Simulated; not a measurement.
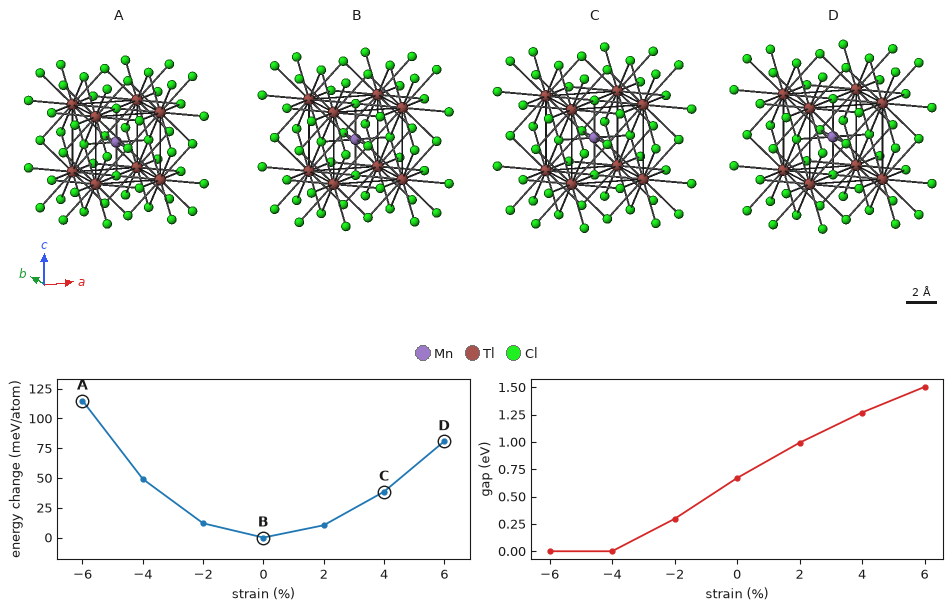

Members of a series of calculations on solid MnTlCl₃ (set up in Pm-3m), marked on the first curve. The picture is a ball-and-stick view of the cell of the calculation, seen slightly off an axis.

The calculation used DFT PBEsol, scalar-relativistic, plane waves, PAW. (plane-wave cutoff 420 eV; k-point mesh 6 × 6 × 6; occupations gaussian; smearing width 0.02 eV; collinear spin)

### Which kind of strain is it, and how does the structure respond?

Equal strain along all axes, cell held, atoms relaxed. A (strain −6.0 %): energy change 115 meV/atom, volume 20.12 Å³ per atom, gap 0.00 eV. B (strain 0.0 %): energy change 0.0 meV/atom, volume 24.22 Å³ per atom, gap 0.67 eV. C (strain 4.0 %): energy change 38.5 meV/atom, volume 27.25 Å³ per atom, gap 1.27 eV. D (strain 6.0 %): energy change 80.8 meV/atom, volume 28.85 Å³ per atom, gap 1.50 eV. The rest compares A with D. The drawn cell changes as follows: a = b = c 4.651 → 5.245 Å (+12.8 %); the volume changes by +43.4 %. Some distances before and after: Cl–Tl 3.289 → 3.709 Å, Cl–Mn 2.325 → 2.622 Å.

Time and hardware: 7 of the runs behind this (PBEsol single point; inputs of 5 atoms) took 13 to 20 s of wall time each (median 16 s), on one thread of Arm Neoverse V1. The hosts were shared with other jobs. The program was a development build.
